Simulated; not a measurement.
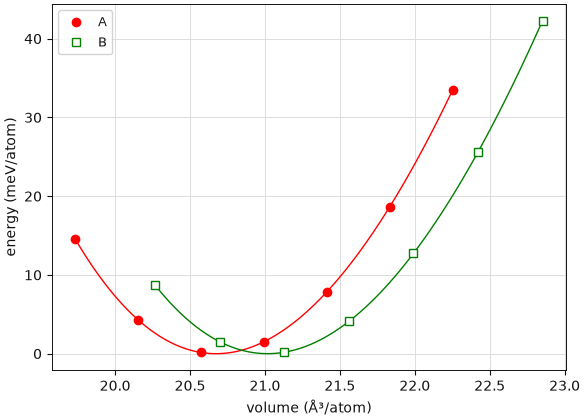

The figure compares two calculations of the energy against volume, each curve from its own zero. The first is for ZrS₃, space group P2_1/m (No. 11).

The cell holds 8 atoms.

Method: all-electron LAPW DFT, no spin polarisation; energies at scaled volumes of the given cell, shape and fractions fixed, counted from the fit's minimum, third-order Birch-Murnaghan fit. Level: PBEsol.

- k mesh: 5×7×3
- occupations: Fermi–Dirac
- smearing width: 0.05 eV
- potentials: all electron LAPW, scalar relativistic
- program settings: basis error eV/atom 0.001

In the second, Zr is replaced by Hf on all its sites, which gives HfS₃ in the same structure.

> Which of A and B is the second calculation, and what did the change do?

A. The equilibrium volume falls from 21.02 to 20.67 Å³/atom (−1.7 %) and the bulk modulus rises from 97.8 to 100.9 GPa (+3.2 %).

For both, limits of the calculation: the atomic fractions, and in a volume scan the shape, are frozen while scaling, which makes layered, chain and framework solids too stiff.

V0 and the bulk modulus come from third-order Birch–Murnaghan fits.

Cost: of two timed runs behind this (PBEsol equation of state; inputs of 8 atoms), the shorter took 2.5 min of wall time and the longer 3.5 min, on 4 threads of AMD EPYC 7R13 (Zen 3) or Intel Xeon 6975P-C (Granite Rapids). The hosts were shared with other jobs. The program was a development build.
